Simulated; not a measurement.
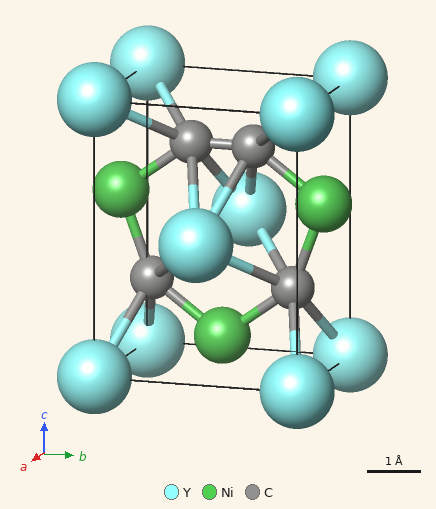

We look at a ball-and-stick model of the crystal slightly off an axis. The frame is the conventional unit cell; atoms at its boundary are shown with their periodic copies.

Bonding distances used: C–C up to 1.76 Å, C–Ni up to 2.20 Å, C–Y up to 3.00 Å (cut-off distances).

Q: What is the formula unit?

A: YNiC₂. The cell holds 2 Y, 2 Ni, 4 C, counting shared atoms by their share.

Q: What are the crystal system and the lattice centring?

A: Base-centred orthorhombic.

Q: Space group?

A: Amm2 (No. 38), with Y on 2a, Ni on 2b and C on 4e.

Q: What extended units do the bonds make?

A: The bonds build a three-dimensional framework.

Starting structure: a structure listed in the Materials Project. The cell was then strained or its atoms displaced on purpose. It was run through an electronic-structure code as a DFT input.

At this level of theory the cell isn't at rest (compressed, at 92 GPa and force components up to 5.5 eV/Å), so its distances can differ from those at equilibrium, the more so the softer the solid.

Timing: the run behind this (4 atoms in its input) took 4.3 s (wall time) on 2 threads of Arm Neoverse V2, with a peak memory of 0.4 GiB. Command: `dft run input.yaml --threads 2 --pin off --max-ram 6144MiB --backend cpu --events-out ev --progress --plain --runs-dir out`. The host was shared, so the time is rough. The program was a development build.
